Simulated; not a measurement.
```
Al Cu
1.0
     2.99751    0.00000    0.00000
     0.00000    2.99751    0.00000
     0.00000    0.00000    2.99751
Al Cu
1 1
Direct
  0.00000 0.00000 0.00000
  0.50000 0.50000 0.50000
```

Space group Pm-3m; a cell that goes back to a database of computed crystals (as listed there, or changed since), not necessarily the ambient phase; computed pressure about −5 GPa in this cell; computed without spin polarisation.

Level of theory: DFT PBEsol, scalar-relativistic, plane waves, PAW.

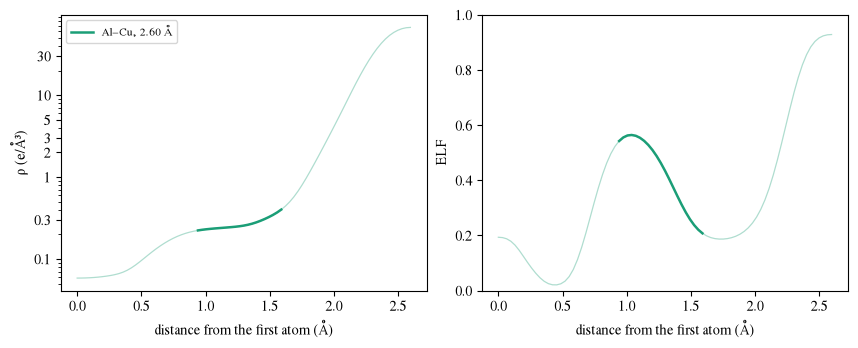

AlCu. Valence electron density and ELF along straight lines between neighbouring atoms. Thin, pale parts lie inside the atomic spheres.

In a PAW calculation such maps are meaningful between the atoms, not at the nuclei.

> What can be read from the curves?

Al–Cu (2.60 Å): ρ at the midpoint is about 0.26 e/Å³; the ELF is about 0.45 at the midpoint.

Timing: a run of the PBEsol single point behind this (2 atoms in its input) took 7.9 s of wall time on one thread of AMD EPYC 7R43 (Zen 3), with a peak memory of 0.4 GiB. The host was shared, so the time is rough. The program was a development build.
